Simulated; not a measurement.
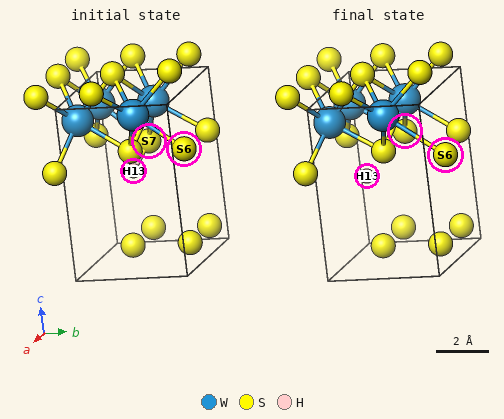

The two relaxed end points of a path for a defect cell of composition HW4S8 (cell charge −1) (13 atoms in the cell). Style: ball-and-stick. Shown: the reduced simulation cell (origin moved), slightly off an axis. The atoms that move most are ringed. Lengths and directions refer to the drawn axes. Bonds to atoms that aren't drawn are left out.

These are results of an electronic-structure code, DFT PBE, scalar-relativistic, plane waves, PAW, not measurements.

The input:
```yaml
crystal:
  lattice:
    - [3.187747326, -5.5213403304, 0.0]
    - [-3.187747326, -5.5213403304, 0.0]
    - [0.0, -3.6808935536, -7.4744493696]
  atoms:
    - { symbol: W, position: [0.4862813956, 0.4978353506, 1.0155285254] }
    - { symbol: W, position: [0.0013917069, 0.4963120358, 0.9898373846] }
    - { symbol: W, position: [0.4937389349, 0.0023180689, 0.9990987251] }
    - { symbol: W, position: [0.0013911867, 0.0099286777, 0.9898396025] }
    - { symbol: S, position: [0.8993981515, 0.906438351, 0.7851959573] }
    - { symbol: S, position: [0.4132984428, 0.8882933046, 0.7911494555] }
    - { symbol: S, position: [0.9577880256, 0.3944620309, 0.750749239] }
    - { symbol: S, position: [0.4132985769, 0.4047321894, 0.7911540478] }
    - { symbol: S, position: [0.764031801, 0.7653381067, 0.2027627686] }
    - { symbol: S, position: [0.2498583991, 0.7742198928, 0.2114450471] }
    - { symbol: S, position: [0.7638647602, 0.2632903615, 0.2070240858] }
    - { symbol: S, position: [0.2498592672, 0.2619494008, 0.2114393888] }
    - { symbol: H, position: [0.2061507721, 0.3286205965, 0.6340731023] }
total_charge: -1
basis:
  ecutwfc: 420
  xc_grid: 2
kpoints:
  mp_grid: { grid: [3, 3, 3], shift: [0.0, 0.0, 0.0] }
hamiltonian:
  xc: pbe
scf:
  occupations: { method: gaussian, width: 0.02 }
output:
  forces: true
neb:
  images: 5
  f_tol: 0.05
  max_iterations: 70
  order_check: false
  final_atoms:
    - { symbol: W, position: [0.4978353506, 0.4862813956, 1.0155285254] }
    - { symbol: W, position: [0.0023180689, 0.4937389349, 0.9990987251] }
    - { symbol: W, position: [0.4963120358, 0.0013917069, 0.9898373846] }
    - { symbol: W, position: [0.0099286777, 0.0013911867, 0.9898396025] }
    - { symbol: S, position: [0.906438351, 0.8993981515, 0.7851959573] }
    - { symbol: S, position: [0.3944620309, 0.9577880256, 0.750749239] }
    - { symbol: S, position: [0.8882933046, 0.4132984428, 0.7911494555] }
    - { symbol: S, position: [0.4047321894, 0.4132985769, 0.7911540478] }
    - { symbol: S, position: [0.7653381067, 0.764031801, 0.2027627686] }
    - { symbol: S, position: [0.2632903615, 0.7638647602, 0.2070240858] }
    - { symbol: S, position: [0.7742198928, 0.2498583991, 0.2114450471] }
    - { symbol: S, position: [0.2619494008, 0.2498592672, 0.2114393888] }
    - { symbol: H, position: [0.3286205965, 0.2061507721, 0.6340731023] }
```

Command:
```bash
dft run input.yaml --threads 4 --pin off --max-ram 10240MiB --backend cpu --events-out ev --progress --plain --runs-dir out
```

Question: What barrier does the band find between them, and by what path?

Answer: The two ends have the same energy, and the highest point, image 3, lies 0.30 eV above the start. The H atom travels furthest, 0.78 Å from end to end, along [1 −1 0], on a path that bends up to 0.10 Å away from the straight line. It doesn't move alone: S (0.43 Å), S (0.43 Å) move with it. Breaking: H–S (1.45 → 2.48 Å). Forming: H–S (2.48 → 1.45 Å). The band is converged.

Energies of the converged images:

| image | path (Å) | E (eV) |
| --- | --- | --- |
| 0 | 0.00 | 0.000 |
| 1 | 0.19 | 0.045 |
| 2 | 0.38 | 0.215 |
| 3 | 0.57 | 0.303 |
| 4 | 0.76 | 0.215 |
| 5 | 0.95 | 0.045 |
| 6 | 1.14 | 0.000 |

The geometry at the top of the path:

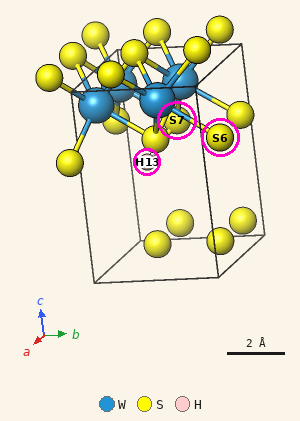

Limits of the set-up: the periodic images lie only 6.4 Å apart, so the values are limited by the cell's size; the cell is charged, on a uniform background, and energies carry no finite-size correction.

Run time: a run of the PBE path search behind this (13 atoms in its input) took 2.9 min of wall time on 4 threads of Intel Xeon Platinum 8175M (Skylake/Cascade Lake), with a peak memory of 1.5 GiB. The host was shared, and the program was a development build.
